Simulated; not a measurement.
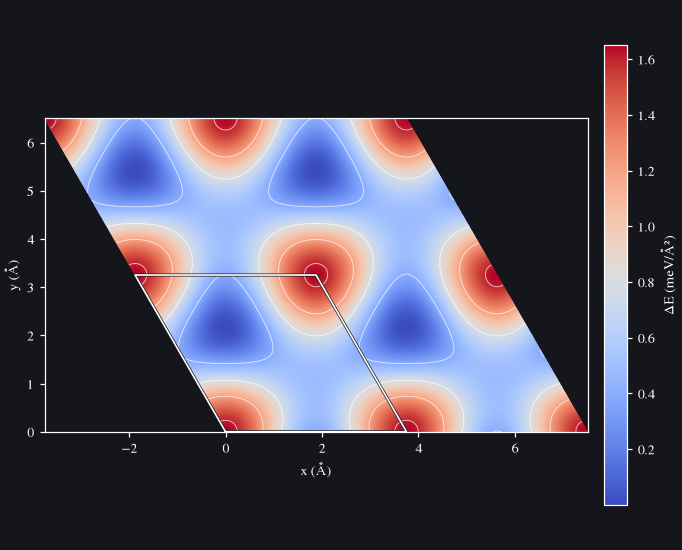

A bilayer of two ZrSe₂ sheets (1T type) (6 atoms in the cell). 
- The upper layer of a bilayer is slid over the lower one; relaxed at each slide: nothing; the origin of the map has Se4 above Se3; the distance between the facing planes is held at 3.71 Å.
- Places are given modulo a cell vector. The map is drawn in real space over the plane of the slide.
- The scan uses a 6 × 6 grid; 10 points were computed and 26 follow by symmetry.
- Energies: meV/Å², counted from the lowest grid point.
- At a held distance the lowest stacking need not be the one that binds best once the distance relaxes.
- Computed with DFT PBE+D3(BJ), scalar-relativistic, plane waves, PAW. Settings: cutoff 420 eV, k-mesh 9×9×1, gaussian smearing 0.05 eV, no spin polarisation.

The picture shows a smooth colour map with a few white contour lines, the outline of one cell of the 2 × 2 shown. Between grid points the surface is interpolated.

The lowest grid point is at (2/6, 4/6) of the cell vectors. The highest grid point, (0/6, 0/6) of the cell vectors, lies 1.65 meV/Å² above the lowest. Facing atoms of the upper layer at the lowest point: Se above Se of a deeper plane, the Zr behind them above Zr; at the highest: Se above Se, the Zr behind them above Se.

The scan is repeated with relaxation at each point (the heights of all atoms); all else is set up alike. 

What will the new map look like?

The lowest place stays at (2/6, 4/6) of the cell vectors. The span from the lowest to the highest grid point grows from 1.65 to 8.84 meV/Å². In the new map: facing atoms of the upper layer at the lowest point: Se above Se of a deeper plane, the Zr behind them above Zr; at the highest: Se above Se, the Zr behind them above Se. The relaxed distance between the facing planes is 2.87 Å at the lowest and 3.46 Å at the highest point.

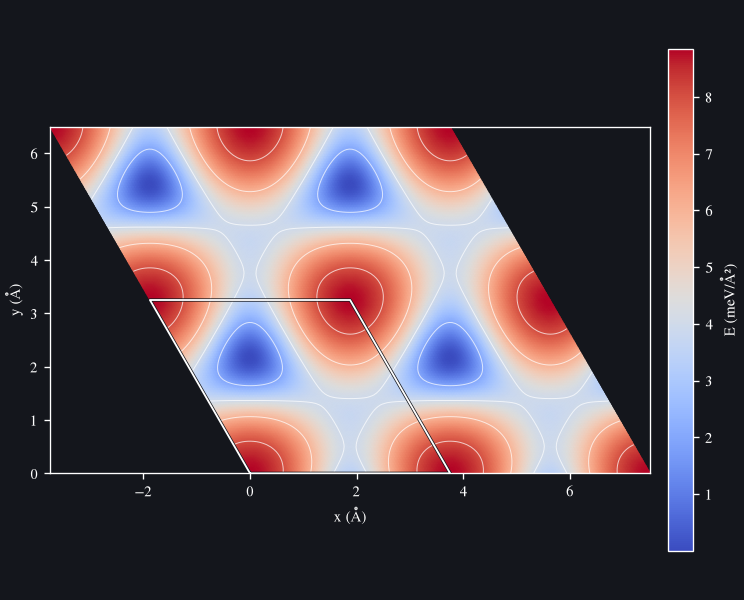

The map after the change, on a colour scale of its own. Drawn: a smooth colour map with a few white contour lines, the outline of one cell of the 2 × 2 shown. Between grid points the surface is interpolated.

PAW datasets: the set soft_1.

Of two timed runs behind this (inputs of 6 atoms), the shorter took 2.7 min of wall time and the longer 41 min, on 1 to 2 threads of Arm Neoverse V1 or Intel Xeon Platinum 8488C (Sapphire Rapids). Launch command of the longer: `dft run input.yaml --threads 1 --pin off --max-ram 3072MiB --backend cpu --events-out ev --progress --plain --runs-dir out`. The hosts were shared, so the times are rough. The program was a development build.
